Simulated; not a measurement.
System: CaO, space group P6_3/mmc (No. 194).

Starting cell:
```yaml
crystal:
  lattice:
    - [3.99198, 0.00000, 0.00000]
    - [-1.99599, 3.45715, 0.00000]
    - [0.00000, 0.00000, 4.78484]
  atoms:
    - { symbol: Ca, position: [0.33333, 0.66667, 0.75000] }
    - { symbol: Ca, position: [0.66667, 0.33333, 0.25000] }
    - { symbol: O, position: [0.33333, 0.66667, 0.25000] }
    - { symbol: O, position: [0.66667, 0.33333, 0.75000] }
```

How it was computed, with an electronic-structure code: all atoms of one element of a crystal moved along a line, all else fixed, by plane-wave density functional theory with PAW datasets, free energies less that of the undisturbed cell; scalar-relativistic. Level: PBEsol, no spin polarisation.

- wave cutoff: 420 eV
- k mesh: 9×9×6
- occupations: Gaussian
- smearing width: 0.05 eV
- k shift: (0, 0, 0) (mesh steps)
- start: as given
- moved element: Ca
- direction: (−0.866, −0.5, 0) (Cartesian unit vector)

The points at displacement −0.375, −0.125, 0.25 and 0.5 follow from computed ones by symmetry.

Describe the result: the energy change and force along the direction (sum over moved atoms) against displacement. The displacement takes the values −0.5000, −0.3750, −0.2500, −0.1250, 0.0000, 0.1250, 0.2500, 0.3125, 0.3750, 0.4375, 0.5000 Å.

The energy rises on both sides of the starting structure, which is therefore the lowest of these points. The energy change is 1.76 eV/cell at displacement −0.5000 Å and 1.76 eV/cell at 0.5000 Å; the lowest computed point is at displacement 0.0000 Å (0.00 eV/cell), in a single well. The force along the direction (sum over moved atoms) falls from 8.8 eV/Å at displacement −0.5000 Å to −8.8 eV/Å at 0.5000 Å, and changes sign near 0.00 Å. The harmonic force constant k (E = k x²/2 near the start) is 10.9 eV/Å².

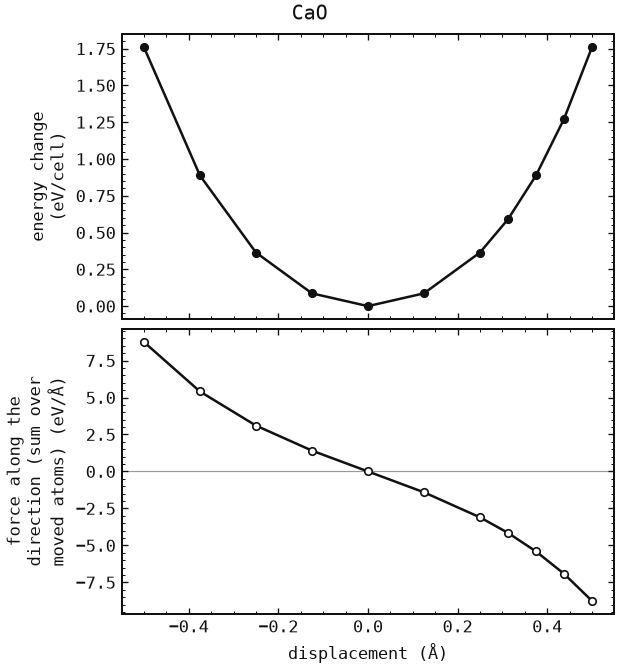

Keep in mind: odd k mesh can miss points on the zone edge; reference crystal is not relaxed.

Cost: 7 of the runs behind this (PBEsol single point; inputs of 4 atoms) needed 1.5 to 5.2 s of wall time each (median 5.1 s), on one thread (processor not recorded). The program was a development build.
